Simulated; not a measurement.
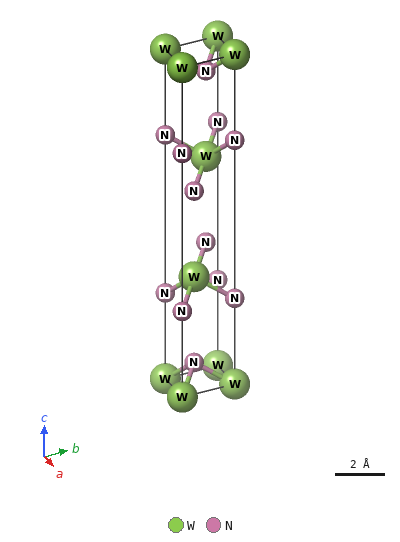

*The structure as given in the input (ball-and-stick view of the cell 3 times as large as that of the calculation, set on its symmetry axes, seen slightly off an axis).*

# Geometry relaxation of WN$_{2}$ (part 1 of 2)

- system: WN$_{2}$ (R-3m, 3 atoms in the cell)
- method: DFT PBE+D3(BJ), scalar-relativistic, plane waves, PAW, no spin polarisation

The structure derives from an entry of the Crystallography Open Database. It belongs to a series of runs on one base structure; here: volume × 0.98, shape and atoms relaxed.

The program's output
```
basis.fft_grid_basis auto: the FFT boxes are laid along the combinations [[1, 0, -1], [0, 1, -1], [0, 0, 1]] of the cell's own vectors, 2.986, 2.986 and 5.014 Å long. The dense box has 20×20×36 points. Along the cell's own vectors, as sized, it would have 36×36×36, 3.24 times as many. Of the 12 symmetry operations that the crystal satisfies within crystal.symmetry.tolerance (time reversal apart; of a slab, those that keep its plane) the dense box along the cell's own vectors carries 12, and the one as laid loses 8 of those. basis.fft_grid_basis: typed keeps the cell's own vectors: state it where this run's energies or levels are differenced outside the engine with another run's, or held beside a run that keeps those vectors.
Engine: dft, x86_64-unknown-linux-gnu
Pseudopotentials: kind: paw
Pseudopotential: W, paw, valence charge 14, recommended cutoff 420 eV (normal), W.paw
Pseudopotential: N, paw, valence charge 5, recommended cutoff 420 eV (normal), N.paw
Functional definition: PBE
  parameter kappa = 0.804
  parameter beta = 0.06672455060314922
  exchange = pbe_x(kappa = kappa, mu = beta*pi^2/3)
  correlation = pbe_c(beta = beta)
Crystal: 3 atoms, lattice volume = 36.353 Å³
Basis set: ecut = 420 eV, 687 PW (Γ), FFT grids on a1−a3, a2−a3, a3, exchange–correlation on 40×40×72 points (8 copies of the dense FFT grid, shifted against one another)
Bands: 16, of which v1, the nominal top of the filled ones, is band 12 counted from 1 (11 counted from 0)
Symmetry: 12 space group operations
Space group: R-3m (ITA 166), of the structure as read, at distance tolerance 3.3e-5 Å
k-points: 189 of 1728
Non-local potential: W, projectors of the file, l = 0: 3, l = 1: 2, l = 2: 2, l = 3: 1
Non-local potential: N, projectors of the file, l = 0: 2, l = 1: 2, l = 2: 1
PAW form: soft (Blöchl's): semilocal exchange-correlation on the pseudo side does not see the compensation charge
PAW one-centre angular grid: W, 590 points (default); XC on 64 Gauss nodes
PAW one-centre angular grid: N, 110 points (default); XC on 64 Gauss nodes
Initial density: superposition of atomic densities (neutral atoms: chi_scale 0, normalization atom), corrected by the library's trained network
Initial wavefunctions: pseudopotential atomic-orbital guess
Functional: x = pbe(κ = 0.804, μ = 0.2195149727645171), c = pbe(β = 0.06672455060314922)
SCF iter   1: F=—  HF=-11153.147014 eV  |F-HF|=—  |Δ(HF+E_count)|=         —  Δρ=1.09e-2  dr2=4.82e-2  ethr=1.77e-3  ⟨swp⟩=6.1  Hψ=17267  notcnv=0
preconditioner: auto → none  [insulator: Δε(μ)=0.280 eV  Ē_g=9.979 eV  σ=0.010 eV  W_gap=1.00  n_scr=8 (ndim 8)  ℏωp=24.6 eV  f_vac=0.060  D(μ)=0.00/eV (n_scr^D=0)  ε∞_Penn≈7.1]
SCF iter   2: F=—  HF=-11153.147878 eV  |F-HF|=—  |Δ(HF+E_count)|=   8.64e-4  Δρ=1.15e-2  dr2=6.50e-2  ethr=2.01e-4  ⟨swp⟩=2.8  Hψ=6608  notcnv=0
preconditioner: auto → LDOS  [metal: Δε(μ)=0.003 eV  Ē_g=9.874 eV  σ=0.010 eV  W_gap=0.17  n_scr=8 (ndim 8)  ℏωp=24.6 eV  f_vac=0.057  D(μ)=1.14/eV (n_scr^D=2)  β→1.0]
SCF iter   3: F=—  HF=-11153.137015 eV  |F-HF|=—  |Δ(HF+E_count)|=   1.09e-2  Δρ=1.73e-3  dr2=4.56e-4  ethr=2.01e-4  ⟨swp⟩=2.0  Hψ=4740  notcnv=0
SCF iter   4: F=—  HF=-11153.137171 eV  |F-HF|=—  |Δ(HF+E_count)|=   1.56e-4  Δρ=4.31e-4  dr2=4.80e-5  ethr=1.90e-6  ⟨swp⟩=2.0  Hψ=5247  notcnv=0
SCF iter   5: F=—  HF=-11153.137186 eV  |F-HF|=—  |Δ(HF+E_count)|=   1.47e-5  Δρ=1.04e-4  dr2=1.17e-6  ethr=2.00e-7  ⟨swp⟩=2.0  Hψ=4497  notcnv=0
SCF iter   6: F=-11153.137188 eV  HF=-11153.137188 eV  |F-HF|=1.39e-8  |Δ(HF+E_count)|=   2.82e-6  Δρ=1.30e-5  dr2=3.41e-8  ethr=4.17e-10  ⟨swp⟩=7.8  Hψ=16616  notcnv=0
SCF 1 converged in 6 iterations: F = -11153.137188 eV  dr2 = 3.41e-8
  greatest PAW one-centre occupation: 1.000 electrons in one spin orbital (limit 2), on the W atom at site 0 (counted from 0), in its partial waves of l = 0
relax step   1: F+E_penalty+E_count = -11153.13718847 eV  Δ(F+E_penalty+E_count) = +0.000e0 eV  max|allowed force component| = 3.907e-1 eV/Å  Δτ_max = 0.0000 Å  P = +5.709 GPa  Ω = 36.353 Å³  fix = [volume]  reactions: volume +5.709 GPa  (6 SCF iters, dr2 threshold 1.00e-7 eV, accepted)
Initial density: handed on by an earlier stage of this run
Initial wavefunctions: those handed on with the density
iter 1 solved again at ethr=2.10e-5 eV; its pass at ethr=3.10e-3 eV (dr2=5.03e-3 eV) is discarded
SCF iter   1: F=—  HF=-11153.148674 eV  |F-HF|=—  |Δ(HF+E_count)|=         —  Δρ=3.34e-3  dr2=4.67e-3  ethr=2.10e-5  ⟨swp⟩=2.0  Hψ=23260  notcnv=0
preconditioner: auto → none  [insulator: Δε(μ)=0.070 eV  Ē_g=9.778 eV  σ=0.010 eV  W_gap=1.00  n_scr=8 (ndim 8)  ℏωp=24.6 eV  f_vac=0.046  D(μ)=0.00/eV (n_scr^D=0)  ε∞_Penn≈7.3]
SCF iter   2: F=—  HF=-11153.147378 eV  |F-HF|=—  |Δ(HF+E_count)|=   1.30e-3  Δρ=1.65e-3  dr2=1.33e-3  ethr=1.95e-5  ⟨swp⟩=2.0  Hψ=4918  notcnv=0
SCF iter   3: F=—  HF=-11153.147377 eV  |F-HF|=—  |Δ(HF+E_count)|=   7.80e-7  Δρ=1.51e-3  dr2=1.10e-3  ethr=5.52e-6  ⟨swp⟩=2.0  Hψ=5259  notcnv=0
SCF iter   4: F=—  HF=-11153.147224 eV  |F-HF|=—  |Δ(HF+E_count)|=   1.54e-4  Δρ=6.01e-4  dr2=1.41e-4  ethr=4.59e-6  ⟨swp⟩=1.6  Hψ=3429  notcnv=0
SCF iter   5: F=—  HF=-11153.147220 eV  |F-HF|=—  |Δ(HF+E_count)|=   4.17e-6  Δρ=1.17e-4  dr2=4.42e-6  ethr=5.86e-7  ⟨swp⟩=2.2  Hψ=3840  notcnv=0
SCF iter   6: F=-11153.147220 eV  HF=-11153.147220 eV  |F-HF|=1.16e-8  |Δ(HF+E_count)|=   5.79e-7  Δρ=1.39e-5  dr2=5.49e-8  ethr=1.25e-9  ⟨swp⟩=4.4  Hψ=14169  notcnv=0
SCF 2 converged in 6 iterations: F = -11153.147220 eV  dr2 = 5.49e-8
relax step   2: F+E_penalty+E_count = -11153.14722018 eV  Δ(F+E_penalty+E_count) = -1.003e-2 eV  max|allowed force component| = 3.641e-3 eV/Å  Δτ_max = 0.0193 Å  P = +0.484 GPa  Ω = 36.353 Å³  energy of the carried Pulay correction = -1.962e-17 eV  fix = [volume]  reactions: volume +0.484 GPa  (6 SCF iters, dr2 threshold 3.00e-7 eV, accepted)
iter 1 solved again at ethr=1.04e-6 eV; its pass at ethr=3.10e-3 eV (dr2=2.50e-4 eV) is discarded
SCF iter   1: F=—  HF=-11153.147679 eV  |F-HF|=—  |Δ(HF+E_count)|=         —  Δρ=6.34e-4  dr2=1.89e-4  ethr=1.04e-6  ⟨swp⟩=3.3  Hψ=23527  notcnv=0
preconditioner: auto → none  [insulator: Δε(μ)=0.073 eV  Ē_g=9.795 eV  σ=0.010 eV  W_gap=1.00  n_scr=8 (ndim 8)  ℏωp=24.6 eV  f_vac=0.047  D(μ)=0.00/eV (n_scr^D=0)  ε∞_Penn≈7.3]
SCF iter   2: F=—  HF=-11153.147728 eV  |F-HF|=—  |Δ(HF+E_count)|=   4.92e-5  Δρ=8.85e-4  dr2=3.89e-4  ethr=7.88e-7  ⟨swp⟩=2.0  Hψ=5263  notcnv=0
SCF iter   3: F=—  HF=-11153.147660 eV  |F-HF|=—  |Δ(HF+E_count)|=   6.82e-5  Δρ=1.66e-4  dr2=4.70e-6  ethr=7.88e-7  ⟨swp⟩=2.0  Hψ=4272  notcnv=0
SCF iter   4: F=—  HF=-11153.147662 eV  |F-HF|=—  |Δ(HF+E_count)|=   2.02e-6  Δρ=2.57e-5  dr2=3.08e-7  ethr=1.96e-8  ⟨swp⟩=2.4  Hψ=4655  notcnv=0
SCF iter   5: F=-11153.147662 eV  HF=-11153.147662 eV  |F-HF|=2.38e-9  |Δ(HF+E_count)|=   4.39e-8  Δρ=6.24e-6  dr2=6.93e-9  ethr=1.25e-9  ⟨swp⟩=6.0  Hψ=13730  notcnv=0
SCF 3 converged in 5 iterations: F = -11153.147662 eV  dr2 = 6.93e-9
relax step   3: F+E_penalty+E_count = -11153.14766206 eV  Δ(F+E_penalty+E_count) = -4.419e-4 eV  max|allowed force component| = 1.607e-2 eV/Å  Δτ_max = 0.0003 Å  P = +1.073 GPa  Ω = 36.353 Å³  fix = [volume]  reactions: volume +1.073 GPa  (5 SCF iters, dr2 threshold 3.00e-7 eV, accepted)
iter 1 solved again at ethr=4.15e-8 eV; its pass at ethr=3.10e-3 eV (dr2=9.95e-6 eV) is discarded
SCF iter   1: F=—  HF=-11153.147679 eV  |F-HF|=—  |Δ(HF+E_count)|=         —  Δρ=1.60e-4  dr2=8.55e-6  ethr=4.15e-8  ⟨swp⟩=2.6  Hψ=21511  notcnv=0
preconditioner: auto → none  [insulator: Δε(μ)=0.082 eV  Ē_g=9.799 eV  σ=0.010 eV  W_gap=1.00  n_scr=8 (ndim 8)  ℏωp=24.6 eV  f_vac=0.047  D(μ)=0.00/eV (n_scr^D=0)  ε∞_Penn≈7.3]
SCF iter   2: F=—  HF=-11153.147684 eV  |F-HF|=—  |Δ(HF+E_count)|=   4.23e-6  Δρ=1.64e-4  dr2=1.29e-5  ethr=3.56e-8  ⟨swp⟩=2.0  Hψ=4535  notcnv=0
SCF iter   3: F=—  HF=-11153.147681 eV  |F-HF|=—  |Δ(HF+E_count)|=   2.19e-6  Δρ=3.77e-5  dr2=6.01e-7  ethr=3.56e-8  ⟨swp⟩=2.0  Hψ=4224  notcnv=0
SCF iter   4: F=-11153.147681 eV  HF=-11153.147681 eV  |F-HF|=1.01e-9  |Δ(HF+E_count)|=   6.80e-8  Δρ=1.34e-5  dr2=2.57e-8  ethr=1.54e-10  ⟨swp⟩=4.1  Hψ=12611  notcnv=0
SCF 4 converged in 4 iterations: F = -11153.147681 eV  dr2 = 2.57e-8
relax step   4: F+E_penalty+E_count = -11153.14768139 eV  Δ(F+E_penalty+E_count) = -1.933e-5 eV  max|allowed force component| = 7.768e-4 eV/Å  Δτ_max = 0.0006 Å  P = +1.099 GPa  Ω = 36.353 Å³  energy of the carried Pulay correction = +3.923e-17 eV  fix = [volume]  reactions: volume +1.099 GPa  (4 SCF iters, dr2 threshold 3.71e-8 eV, accepted)
Basis set: ecut = 420 eV, 687 PW (Γ), FFT grids on a1−a3, a2−a3, a3, exchange–correlation on 48×48×72 points (8 copies of the dense FFT grid, shifted against one another)
Initial wavefunctions: pseudopotential atomic-orbital guess (no wavefunctions were taken with the density)
iter 1 solved again at ethr=1.01e-7 eV; its pass at ethr=3.10e-3 eV (dr2=2.43e-5 eV) is discarded
SCF iter   1: F=—  HF=-11153.147806 eV  |F-HF|=—  |Δ(HF+E_count)|=         —  Δρ=7.89e-5  dr2=1.59e-7  ethr=1.01e-7  ⟨swp⟩=3.8  Hψ=26390  notcnv=0
preconditioner: auto → none  [insulator: Δε(μ)=0.080 eV  Ē_g=9.798 eV  σ=0.010 eV  W_gap=1.00  n_scr=8 (ndim 8)  ℏωp=24.6 eV  f_vac=0.047  D(μ)=0.00/eV (n_scr^D=0)  ε∞_Penn≈7.3]
SCF iter   2: F=—  HF=-11153.147818 eV  |F-HF|=—  |Δ(HF+E_count)|=   1.17e-5  Δρ=4.02e-5  dr2=5.58e-8  ethr=6.62e-10  ⟨swp⟩=2.3  Hψ=4825  notcnv=0
SCF iter   3: F=—  HF=-11153.147820 eV  |F-HF|=—  |Δ(HF+E_count)|=   2.02e-6  Δρ=2.08e-5  dr2=1.62e-7  ethr=2.32e-10  ⟨swp⟩=2.0  Hψ=4536  notcnv=0  recentre
SCF iter   4: F=—  HF=-11153.147820 eV  |F-HF|=—  |Δ(HF+E_count)|=   1.60e-7  Δρ=1.62e-6  dr2=3.11e-10  ethr=2.32e-10  ⟨swp⟩=2.0  Hψ=4492  notcnv=0
SCF iter   5: F=—  HF=-11153.147820 eV  |F-HF|=—  |Δ(HF+E_count)|=  5.73e-10  Δρ=3.12e-7  dr2=2.89e-11  ethr=1.29e-12  ⟨swp⟩=2.1  Hψ=5255  notcnv=0
SCF iter   6: F=—  HF=-11153.147820 eV  |F-HF|=—  |Δ(HF+E_count)|=  3.64e-12  Δρ=1.35e-7  dr2=2.34e-12  ethr=1.00e-12  ⟨swp⟩=1.0  Hψ=3024  notcnv=0
SCF iter   7: F=-11153.147820 eV  HF=-11153.147820 eV  |F-HF|=0.00e0  |Δ(HF+E_count)|=  5.46e-12  Δρ=3.00e-8  dr2=2.53e-13  ethr=1.00e-12  ⟨swp⟩=6.3  Hψ=13293  notcnv=0
SCF 5 converged in 7 iterations: F = -11153.147820 eV  dr2 = 2.53e-13
relax step   5: F+E_penalty+E_count = -11153.14781992 eV  Δ(F+E_penalty+E_count) = -1.385e-4 eV  max|allowed force component| = 4.606e-4 eV/Å  Δτ_max = 0.0000 Å  P = +1.105 GPa  Ω = 36.353 Å³  fix = [volume]  reactions: volume +1.105 GPa  stress off target by 7.53e-2 GPa on what of the cell is left free  SCF on the basis re-selected at this cell (its energy is not comparable with the rows above)  (7 SCF iters)
basis re-selected at this cell: Δ(F+E_penalty+E_count) = -1.385e-4 eV, ΔP = +0.006 GPa vs the last step (what re-selecting the basis moved, of the pressure what is left beyond the Pulay correction that the steps carried, after the strain that the cell walked since its last selection, with what the two solves' SCF thresholds leave and, on support functions, any second-order correction that the steps lacked; it is no measure of the basis error at this ecutwfc). The dense FFT grid was sized anew with the basis: this SCF ran on 24×24×36 points, the steps before it on 20×20×36, so part of this shift can come from that change (see relax.cell in the input reference). This SCF's stress stands 7.53e-2 GPa from its target on what of the cell is left free (relax.cell.stress_tol is 1.00e-2 GPa) and its largest allowed force component is 4.61e-4 eV/Å (relax.f_tol is 1.00e-3 eV/Å): not within both, so this SCF does not close the relaxation
iter 1 solved again at ethr=8.15e-9 eV; its pass at ethr=3.10e-3 eV (dr2=1.96e-6 eV) is discarded
SCF iter   1: F=—  HF=-11153.147819 eV  |F-HF|=—  |Δ(HF+E_count)|=         —  Δρ=5.33e-5  dr2=1.37e-6  ethr=8.15e-9  ⟨swp⟩=3.2  Hψ=22264  notcnv=0
preconditioner: auto → none  [insulator: Δε(μ)=0.079 eV  Ē_g=9.797 eV  σ=0.010 eV  W_gap=1.00  n_scr=8 (ndim 8)  ℏωp=24.6 eV  f_vac=0.047  D(μ)=0.00/eV (n_scr^D=0)  ε∞_Penn≈7.3]
SCF iter   2: F=—  HF=-11153.147824 eV  |F-HF|=—  |Δ(HF+E_count)|=   4.88e-6  Δρ=7.44e-5  dr2=2.75e-6  ethr=5.72e-9  ⟨swp⟩=2.0  Hψ=4504  notcnv=0
SCF iter   3: F=—  HF=-11153.147823 eV  |F-HF|=—  |Δ(HF+E_count)|=   4.80e-7  Δρ=1.45e-5  dr2=3.93e-8  ethr=5.72e-9  ⟨swp⟩=2.0  Hψ=4276  notcnv=0
SCF iter   4: F=-11153.147823 eV  HF=-11153.147823 eV  |F-HF|=8.00e-10  |Δ(HF+E_count)|=   1.43e-8  Δρ=2.95e-6  dr2=2.37e-9  ethr=5.90e-11  ⟨swp⟩=5.1  Hψ=11201  notcnv=0
SCF 6 converged in 4 iterations: F = -11153.147823 eV  dr2 = 2.37e-9
relax step   6: F+E_penalty+E_count = -11153.14782317 eV  Δ(F+E_penalty+E_count) = -3.249e-6 eV  max|allowed force component| = 4.329e-5 eV/Å  Δτ_max = 0.0001 Å  P = +1.051 GPa  Ω = 36.353 Å³  energy of the carried Pulay correction = -1.221e-6 eV  fix = [volume]  reactions: volume +1.051 GPa  (4 SCF iters, dr2 threshold 1.42e-8 eV, accepted)
iter 1 solved again at ethr=1.03e-7 eV; its pass at ethr=3.10e-3 eV (dr2=2.47e-5 eV) is discarded
```

The PBE+D3(BJ) fixed-volume relaxation behind this (3 atoms in its input) needed 96 s of wall time on one thread of Intel Xeon at 2.5 GHz (Skylake/Cascade Lake), with a peak memory of 0.43 GiB. The command was `dft run input.yaml --threads 1 --pin off --max-ram 3072MiB --backend cpu --events-out ev --progress --plain --runs-dir out`. The host was shared, so the time is rough. The program was a development build.
